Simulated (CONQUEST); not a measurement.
# Geometry relaxation, with input and output: WO3 (part 2 of 3)

The same run, continued: WO3 (4 atoms in the cell); Kohn-Sham DFT of a periodic cell, LDA-GTH, PseudoDojo NC LDA, no spin polarisation (CONQUEST 1.3); 4×4×4 k-mesh, fermi-dirac of 0.027 eV. The structure derives from a Materials Project entry. It belongs to a series of runs on one base structure; here: atoms moved at random by about 0.05 A.

Geometry of the input (Å; fractional positions):
```
3.8062  0.0000  0.0000
0.0000  3.8062  0.0000
0.0000  0.0000  3.8062
W  0.9946  0.9936  0.9894
O  0.0003  0.9909  0.4978
O  0.0072  0.4905  0.9992
O  0.5125  0.9906  0.0032
```

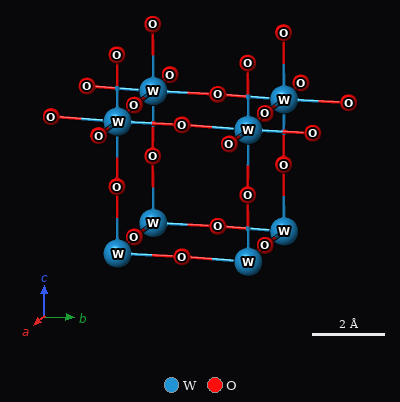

**Figure 1.** The input geometry (ball-and-stick view of the cell of the calculation, seen slightly off an axis; bonded neighbours outside the cell are drawn too).

## Log, continued
```
          Harris-Foulkes Energy            :      -125.446738291968870 Ha
          Harris-Foulkes Energy            :      -125.446704067688586 Ha
          Harris-Foulkes Energy            :      -125.446699094475022 Ha
          Harris-Foulkes Energy            :      -125.446696075776245 Ha
          Harris-Foulkes Energy            :      -125.446696009487511 Ha
          Harris-Foulkes Energy            :      -125.446695928277393 Ha
          Harris-Foulkes Energy            :      -125.446695928071506 Ha
          Harris-Foulkes Energy            :      -125.446695928123503 Ha
          Harris-Foulkes Energy            :      -125.446695927970609 Ha
      PulayMixSC: Reached SCF tolerance of  0.29749E-07 after      9 iterations
      | Number of electrons      =        32.000012
      |* Harris-Foulkes energy   =      -125.446695927970609 Ha
      |* DFT total energy        =      -125.446695927968307 Ha

      force: Forces on atoms (Ha/a0)
      force:  Atom   X              Y              Z
      force:     1  -0.0002054124   0.0014907617  -0.0011468168
      force:     2  -0.0009019234  -0.0014572797   0.0021700190
      force:     3  -0.0014670877   0.0008471337   0.0006004046
      force:     4   0.0030006363  -0.0010953759  -0.0012782681

      force: Maximum force :        0.00300064(Ha/a0) on atom         4 in x direction
      force: Force Residual:        0.00256388 Ha/a0
      force: Total stress:         -0.92920518     0.30730385    -0.37401173 GPa
      force: Average pressure:      0.33197102 GPa

      get_E_and_F: Change in energy during last step of electronic optimisation:  0.15289E-09

      safemin_full: exit after    3 iterations with enthalpy     -125.4339431110 Ha

      Simulation cell dimensions:     7.2470 a0 x     7.1544 a0 x     7.2365 a0

      Atomic coordinates (a0)
         Atom         X         Y         Z  Species
            1    7.0595    0.0196    7.0246        1
            2    0.1116    7.0570    3.6169        2
            3    0.1486    3.4939    0.0681        2
            4    3.6662    7.0571    0.0754        2

    GeomOpt - Iter:    3 MaxF:   0.00300064 Ha/a0 H:    -125.43394311 Ha MaxS:   1.30730385 GPa/
    Force Residual:              0.00256388 Ha/a0
    Maximum force:               0.00300064 Ha/a0
    Force tolerance:             0.00050000 Ha/a0
    Maximum stress:              1.30730385 GPa
    Stress tolerance:            0.20000000 GPa
    Change in stress:            1.99313660 GPa
    Enthalpy change:            -0.00013603 Ha
    Enthalpy tolerance:          0.00001000 Ha

      safemin_full: seeking bracketing triplet of points

          Harris-Foulkes Energy            :      -125.446746437560193 Ha
          Harris-Foulkes Energy            :      -125.446744623014695 Ha
          Harris-Foulkes Energy            :      -125.446744320087475 Ha
          Harris-Foulkes Energy            :      -125.446744105888797 Ha
          Harris-Foulkes Energy            :      -125.446744106384330 Ha
          Harris-Foulkes Energy            :      -125.446744101650438 Ha
          Harris-Foulkes Energy            :      -125.446744101619302 Ha
      PulayMixSC: Reached SCF tolerance of  0.69201E-07 after      7 iterations
      | Number of electrons      =        32.000012
      |* Harris-Foulkes energy   =      -125.446744101619302 Ha
      |* DFT total energy        =      -125.446744101613973 Ha
      get_E_and_F: Change in energy during last step of electronic optimisation:  0.31136E-10
          Harris-Foulkes Energy            :      -125.446765816428297 Ha
          Harris-Foulkes Energy            :      -125.446764032001767 Ha
          Harris-Foulkes Energy            :      -125.446763720927976 Ha
          Harris-Foulkes Energy            :      -125.446763509937227 Ha
          Harris-Foulkes Energy            :      -125.446763510439141 Ha
          Harris-Foulkes Energy            :      -125.446763505668883 Ha
          Harris-Foulkes Energy            :      -125.446763505638700 Ha
      PulayMixSC: Reached SCF tolerance of  0.69240E-07 after      7 iterations
      | Number of electrons      =        32.000012
      |* Harris-Foulkes energy   =      -125.446763505638700 Ha
      |* DFT total energy        =      -125.446763505632845 Ha
      get_E_and_F: Change in energy during last step of electronic optimisation:  0.30184E-10
          Harris-Foulkes Energy            :      -125.446726576920568 Ha
          Harris-Foulkes Energy            :      -125.446719628221615 Ha
          Harris-Foulkes Energy            :      -125.446718381538403 Ha
          Harris-Foulkes Energy            :      -125.446717553785675 Ha
          Harris-Foulkes Energy            :      -125.446717555697930 Ha
          Harris-Foulkes Energy            :      -125.446717536617768 Ha
          Harris-Foulkes Energy            :      -125.446717536504053 Ha
          Harris-Foulkes Energy            :      -125.446717536503172 Ha
          Harris-Foulkes Energy            :      -125.446717536493210 Ha
      PulayMixSC: Reached SCF tolerance of  0.36076E-07 after      9 iterations
      | Number of electrons      =        32.000015
      |* Harris-Foulkes energy   =      -125.446717536493210 Ha
      |* DFT total energy        =      -125.446717536488109 Ha
      get_E_and_F: Change in energy during last step of electronic optimisation:  0.99618E-11

      safemin_full: Interpolating minimum

          Harris-Foulkes Energy            :      -125.446769159898651 Ha
          Harris-Foulkes Energy            :      -125.446764856074509 Ha
          Harris-Foulkes Energy            :      -125.446763999220423 Ha
          Harris-Foulkes Energy            :      -125.446763488548328 Ha
          Harris-Foulkes Energy            :      -125.446763489832847 Ha
          Harris-Foulkes Energy            :      -125.446763477830586 Ha
          Harris-Foulkes Energy            :      -125.446763477757628 Ha
          Harris-Foulkes Energy            :      -125.446763477754814 Ha
      PulayMixSC: Reached SCF tolerance of  0.62661E-07 after      8 iterations
      | Number of electrons      =        32.000013
      |* Harris-Foulkes energy   =      -125.446763477754814 Ha
      |* DFT total energy        =      -125.446763477738585 Ha

      force: Forces on atoms (Ha/a0)
      force:  Atom   X              Y              Z
      force:     1   0.0001748541   0.0001600657   0.0012469452
      force:     2  -0.0003310416  -0.0007379743   0.0003156274
      force:     3  -0.0001606469   0.0008131706   0.0005115599
      force:     4  -0.0001682197  -0.0002097442  -0.0011154563

      force: Maximum force :        0.00124695(Ha/a0) on atom         1 in z direction
      force: Force Residual:        0.00107589 Ha/a0
      force: Total stress:         -0.71328581    -1.28069710    -0.77018703 GPa
      force: Average pressure:      0.92138998 GPa

      get_E_and_F: Change in energy during last step of electronic optimisation:  0.28137E-11

      safemin_full: exit after    4 iterations with enthalpy     -125.4340265824 Ha

      Simulation cell dimensions:     7.2563 a0 x     7.1340 a0 x     7.2389 a0

      Atomic coordinates (a0)
         Atom         X         Y         Z  Species
            1    7.0684    0.0339    7.0185        1
            2    0.1118    7.0243    3.6221        2
            3    0.1428    3.4903    0.0780        2
            4    3.6812    7.0269    0.0723        2

    GeomOpt - Iter:    4 MaxF:   0.00124695 Ha/a0 H:    -125.43402658 Ha MaxS:   0.28671419 GPa/
    Force Residual:              0.00107589 Ha/a0
    Maximum force:               0.00124695 Ha/a0
    Force tolerance:             0.00050000 Ha/a0
    Maximum stress:              0.28671419 GPa
    Stress tolerance:            0.20000000 GPa
    Change in stress:           -0.35039497 GPa
    Enthalpy change:            -0.00008347 Ha
    Enthalpy tolerance:          0.00001000 Ha

      safemin_full: seeking bracketing triplet of points

          Harris-Foulkes Energy            :      -125.446776012178489 Ha
          Harris-Foulkes Energy            :      -125.446775160129718 Ha
          Harris-Foulkes Energy            :      -125.446775040348598 Ha
          Harris-Foulkes Energy            :      -125.446774984207082 Ha
          Harris-Foulkes Energy            :      -125.446774983905328 Ha
          Harris-Foulkes Energy            :      -125.446774981279958 Ha
          Harris-Foulkes Energy            :      -125.446774981274558 Ha
      PulayMixSC: Reached SCF tolerance of  0.55503E-07 after      7 iterations
      | Number of electrons      =        32.000013
      |* Harris-Foulkes energy   =      -125.446774981274558 Ha
      |* DFT total energy        =      -125.446774981264923 Ha
      get_E_and_F: Change in energy during last step of electronic optimisation:  0.54001E-11
          Harris-Foulkes Energy            :      -125.446777853894218 Ha
          Harris-Foulkes Energy            :      -125.446777003368638 Ha
          Harris-Foulkes Energy            :      -125.446776881175481 Ha
          Harris-Foulkes Energy            :      -125.446776825102063 Ha
          Harris-Foulkes Energy            :      -125.446776824810101 Ha
          Harris-Foulkes Energy            :      -125.446776822181434 Ha
          Harris-Foulkes Energy            :      -125.446776822175948 Ha
      PulayMixSC: Reached SCF tolerance of  0.56136E-07 after      7 iterations
      | Number of electrons      =        32.000014
      |* Harris-Foulkes energy   =      -125.446776822175948 Ha
      |* DFT total energy        =      -125.446776822166115 Ha
      get_E_and_F: Change in energy during last step of electronic optimisation:  0.54854E-11
          Harris-Foulkes Energy            :      -125.446752808797385 Ha
          Harris-Foulkes Energy            :      -125.446749404835217 Ha
          Harris-Foulkes Energy            :      -125.446748932038773 Ha
          Harris-Foulkes Energy            :      -125.446748707522147 Ha
          Harris-Foulkes Energy            :      -125.446748706366861 Ha
          Harris-Foulkes Energy            :      -125.446748696063523 Ha
          Harris-Foulkes Energy            :      -125.446748696040800 Ha
          Harris-Foulkes Energy            :      -125.446748696041169 Ha
          Harris-Foulkes Energy            :      -125.446748696032159 Ha
      PulayMixSC: Reached SCF tolerance of  0.13187E-07 after      9 iterations
      | Number of electrons      =        32.000016
      |* Harris-Foulkes energy   =      -125.446748696032159 Ha
      |* DFT total energy        =      -125.446748696031747 Ha
      get_E_and_F: Change in energy during last step of electronic optimisation:  0.90097E-11

      safemin_full: Interpolating minimum

          Harris-Foulkes Energy            :      -125.446780195172224 Ha
          Harris-Foulkes Energy            :      -125.446777165085820 Ha
          Harris-Foulkes Energy            :      -125.446776698429900 Ha
          Harris-Foulkes Energy            :      -125.446776502715551 Ha
          Harris-Foulkes Energy            :      -125.446776501746228 Ha
          Harris-Foulkes Energy            :      -125.446776491961543 Ha
          Harris-Foulkes Energy            :      -125.446776491940511 Ha
      PulayMixSC: Reached SCF tolerance of  0.95384E-07 after      7 iterations
      | Number of electrons      =        32.000014
      |* Harris-Foulkes energy   =      -125.446776491940511 Ha
      |* DFT total energy        =      -125.446776491914079 Ha

      force: Forces on atoms (Ha/a0)
      force:  Atom   X              Y              Z
      force:     1   0.0002885865   0.0008840191   0.0002474403
      force:     2  -0.0000227496   0.0000699984   0.0004847182
      force:     3   0.0000943026  -0.0011098062   0.0004813579
      force:     4  -0.0008132384   0.0004946438  -0.0003302075

      force: Maximum force :        0.00110981(Ha/a0) on atom         3 in y direction
      force: Force Residual:        0.00095573 Ha/a0
      force: Total stress:         -0.98972359    -1.22436619    -0.79941146 GPa
      force: Average pressure:      1.00450041 GPa

      get_E_and_F: Change in energy during last step of electronic optimisation:  0.21032E-10

      safemin_full: exit after    4 iterations with enthalpy     -125.4340493343 Ha

      Simulation cell dimensions:     7.2545 a0 x     7.1329 a0 x     7.2362 a0

      Atomic coordinates (a0)
         Atom         X         Y         Z  Species
            1    7.0681    0.0388    7.0240        1
            2    0.1090    7.0142    3.6244        2
            3    0.1399    3.4979    0.0847        2
            4    3.6815    7.0215    0.0623        2

    GeomOpt - Iter:    5 MaxF:   0.00110981 Ha/a0 H:    -125.43404933 Ha MaxS:   0.22436619 GPa/
    Force Residual:              0.00095573 Ha/a0
    Maximum force:               0.00110981 Ha/a0
    Force tolerance:             0.00050000 Ha/a0
    Maximum stress:              0.22436619 GPa
    Stress tolerance:            0.20000000 GPa
    Change in stress:           -0.06263426 GPa
    Enthalpy change:            -0.00002275 Ha
    Enthalpy tolerance:          0.00001000 Ha

      safemin_full: seeking bracketing triplet of points

          Harris-Foulkes Energy            :      -125.446787346659804 Ha
          Harris-Foulkes Energy            :      -125.446786010040967 Ha
          Harris-Foulkes Energy            :      -125.446783761065433 Ha
          Harris-Foulkes Energy            :      -125.446783571100184 Ha
          Harris-Foulkes Energy            :      -125.446783571142447 Ha
          Harris-Foulkes Energy            :      -125.446783566221754 Ha
          Harris-Foulkes Energy            :      -125.446783566161315 Ha
          Harris-Foulkes Energy            :      -125.446783566162722 Ha
      PulayMixSC: Reached SCF tolerance of  0.89249E-07 after      8 iterations
      | Number of electrons      =        32.000015
      |* Harris-Foulkes energy   =      -125.446783566162722 Ha
      |* DFT total energy        =      -125.446783566126982 Ha
      get_E_and_F: Change in energy during last step of electronic optimisation: -0.14069E-11
          Harris-Foulkes Energy            :      -125.446771690444862 Ha
          Harris-Foulkes Energy            :      -125.446770401384384 Ha
          Harris-Foulkes Energy            :      -125.446767994584917 Ha
          Harris-Foulkes Energy            :      -125.446767807125269 Ha
          Harris-Foulkes Energy            :      -125.446767807344145 Ha
          Harris-Foulkes Energy            :      -125.446767802122281 Ha
          Harris-Foulkes Energy            :      -125.446767802066631 Ha
          Harris-Foulkes Energy            :      -125.446767802064485 Ha
          Harris-Foulkes Energy            :      -125.446767802054666 Ha
      PulayMixSC: Reached SCF tolerance of  0.29401E-07 after      9 iterations
      | Number of electrons      =        32.000015
      |* Harris-Foulkes energy   =      -125.446767802054666 Ha
      |* DFT total energy        =      -125.446767802050999 Ha
      get_E_and_F: Change in energy during last step of electronic optimisation:  0.98197E-11

      safemin_full: Interpolating minimum

          Harris-Foulkes Energy            :      -125.446787061212262 Ha
          Harris-Foulkes Energy            :      -125.446785828900445 Ha
          Harris-Foulkes Energy            :      -125.446783589447364 Ha
          Harris-Foulkes Energy            :      -125.446783410482880 Ha
          Harris-Foulkes Energy            :      -125.446783410414511 Ha
          Harris-Foulkes Energy            :      -125.446783405964069 Ha
          Harris-Foulkes Energy            :      -125.446783405907382 Ha
          Harris-Foulkes Energy            :      -125.446783405907269 Ha
      PulayMixSC: Reached SCF tolerance of  0.97431E-07 after      8 iterations
      | Number of electrons      =        32.000015
      |* Harris-Foulkes energy   =      -125.446783405907269 Ha
      |* DFT total energy        =      -125.446783405866384 Ha

      force: Forces on atoms (Ha/a0)
      force:  Atom   X              Y              Z
      force:     1  -0.0008902513   0.0005602452   0.0000071771
      force:     2   0.0000259595   0.0002000167  -0.0006536593
      force:     3  -0.0000713831  -0.0003214328   0.0004629605
      force:     4   0.0004052562   0.0002987339   0.0002579919

      force: Maximum force :        0.00089025(Ha/a0) on atom         1 in x direction
      force: Force Residual:        0.00074451 Ha/a0
      force: Total stress:         -0.75496119    -1.66919372    -1.26703914 GPa
      force: Average pressure:      1.23039802 GPa

      get_E_and_F: Change in energy during last step of electronic optimisation:  0.11369E-12
          Harris-Foulkes Energy            :      -125.446783609517581 Ha
          Harris-Foulkes Energy            :      -125.446783607904692 Ha
          Harris-Foulkes Energy            :      -125.446783604487194 Ha
          Harris-Foulkes Energy            :      -125.446783604258428 Ha
          Harris-Foulkes Energy            :      -125.446783604258343 Ha
          Harris-Foulkes Energy            :      -125.446783604246519 Ha
      PulayMixSC: Reached SCF tolerance of  0.12443E-07 after      6 iterations
      | Number of electrons      =        32.000015
      |* Harris-Foulkes energy   =      -125.446783604246519 Ha
      |* DFT total energy        =      -125.446783604246079 Ha

      force: Forces on atoms (Ha/a0)
      force:  Atom   X              Y              Z
      force:     1  -0.0008613011   0.0005691573   0.0000142126
      force:     2   0.0000121892   0.0001980518  -0.0006055842
      force:     3  -0.0000644318  -0.0003503419   0.0004584168
      force:     4   0.0003570222   0.0003070567   0.0002403360

      force: Maximum force :        0.00086130(Ha/a0) on atom         1 in x direction
      force: Force Residual:        0.00072261 Ha/a0
      force: Total stress:         -0.76633127    -1.66223419    -1.25714660 GPa
      force: Average pressure:      1.22857068 GPa

      get_E_and_F: Change in energy during last step of electronic optimisation:  0.11823E-10

      safemin_full: exit after    4 iterations with enthalpy     -125.4340614128 Ha

      Simulation cell dimensions:     7.2535 a0 x     7.1348 a0 x     7.2326 a0

      Atomic coordinates (a0)
         Atom         X         Y         Z  Species
            1    7.0696    0.0468    7.0264        1
            2    0.1074    7.0114    3.6275        2
            3    0.1389    3.4966    0.0913        2
            4    3.6766    7.0239    0.0548        2

    GeomOpt - Iter:    6 MaxF:   0.00086130 Ha/a0 H:    -125.43406141 Ha MaxS:   0.66223419 GPa/
    Force Residual:              0.00072261 Ha/a0
    Maximum force:               0.00086130 Ha/a0
    Force tolerance:             0.00050000 Ha/a0
    Maximum stress:              0.66223419 GPa
    Stress tolerance:            0.20000000 GPa
    Change in stress:           -0.26219384 GPa
    Enthalpy change:            -0.00001208 Ha
    Enthalpy tolerance:          0.00001000 Ha

      safemin_full: seeking bracketing triplet of points
```

The command was `OMP_NUM_THREADS=1 Conquest`.
